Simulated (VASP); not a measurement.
System: rocksalt PbSe, space group Fm-3m, 2 atoms in the primitive cell.

```cif
data_structure
_symmetry_space_group_name_H-M 'Fm-3m'
_symmetry_Int_Tables_number 225
_cell_length_a 6.1213
_cell_length_b 6.1213
_cell_length_c 6.1213
_cell_angle_alpha 90.000
_cell_angle_beta 90.000
_cell_angle_gamma 90.000
_cell_volume 229.37
loop_
_atom_site_label
_atom_site_type_symbol
_atom_site_symmetry_multiplicity
_atom_site_Wyckoff_symbol
_atom_site_fract_x
_atom_site_fract_y
_atom_site_fract_z
_atom_site_occupancy
Pb1 Pb 4 a 0.00000 0.00000 0.00000 1
Se1 Se 4 b 0.50000 0.00000 0.00000 1
```

Level of theory: TB-mBJ, VASP PAW PBE potentials, release 64 (Pb_d, Se), no spin polarisation, no spin-orbit coupling, 8×8×8 k mesh, 520 eV cutoff, Gaussian smearing of 0.03 eV; code VASP 6.6.1.

What will the density of states look like?

There is a gap; over the k points computed it is 0.86 eV (direct to within 0.02 eV). Within the window shown, the tallest peak of the filled states lies 2.3 eV under the valence-band top, at about 2.3 states per eV and cell.

The PAW data sets were made with another functional. Spin-orbit coupling is left out, which matters for Pb and Se. This is a model potential built to give gaps, with no total energy.

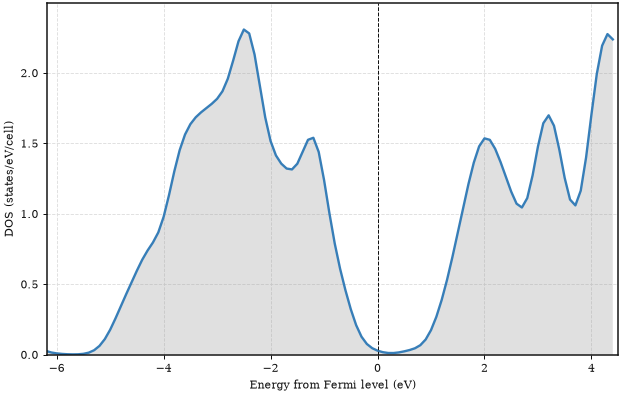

Density of states. Energies are counted from the Fermi level. The DOS curve is built from the levels of the k mesh with Gaussians 0.55 eV wide, which also blur the band edges; ripples of that width can come from the mesh.

Cost: the TB-mBJ band structure behind this (2 atoms in its input) took 41 s (wall time) on 2 MPI ranks of Intel Xeon Platinum 8488C (Sapphire Rapids). The command was `mpirun -np 2 vasp_std > vasp.out`. The host was shared, so the time is rough.
